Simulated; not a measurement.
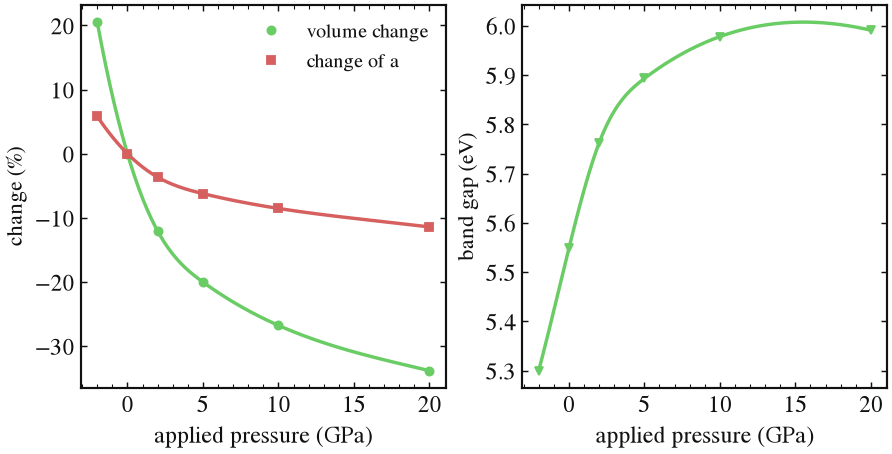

Plotted: volume change, band gap and change of a against applied pressure for SiO₂, space group P4_32_12 (No. 96).

Cell as given: a = 4.948 Å, b = 4.948 Å, c = 6.878 Å, α = 90.00°, β = 90.00°, γ = 90.00°; 12 atoms.

Method: volume, enthalpy and cell of a crystal along a series of hydrostatic pressures at zero temperature, keeping its symmetry; changes are against the given cell; the k mesh follows the cell and the gap; plane waves with PAW datasets, Γ-centred k mesh. Level: LDA, no spin polarisation.

| setting | value |
| --- | --- |
| wave cutoff | 420 eV |
| occupations | Gaussian |
| k mesh at zero pressure | 6×6×4 |
| smearing width at zero pressure | 0.02 eV |

The change of b equals the change of a.

**How does the volume change vary with applied pressure?**

It falls from 20.52 % at applied pressure −2 GPa to −33.84 % at 20 GPa.

**How does the band gap respond?**

It stays open and runs from 5.300 eV at applied pressure −2 GPa to 5.991 eV at 20 GPa.

**How does the change of a vary with applied pressure?**

It falls from 5.82 % at applied pressure −2 GPa to −11.42 % at 20 GPa.

Cost: 6 timed runs behind this (inputs of 12 atoms) needed 64 s to 4.9 min of wall time each (median 90 s), on 2 threads of Arm Neoverse V1 or Intel Xeon 6975P-C (Granite Rapids). Of these: LDA cell relaxation, 64 s. The hosts were shared, and the program was a development build.
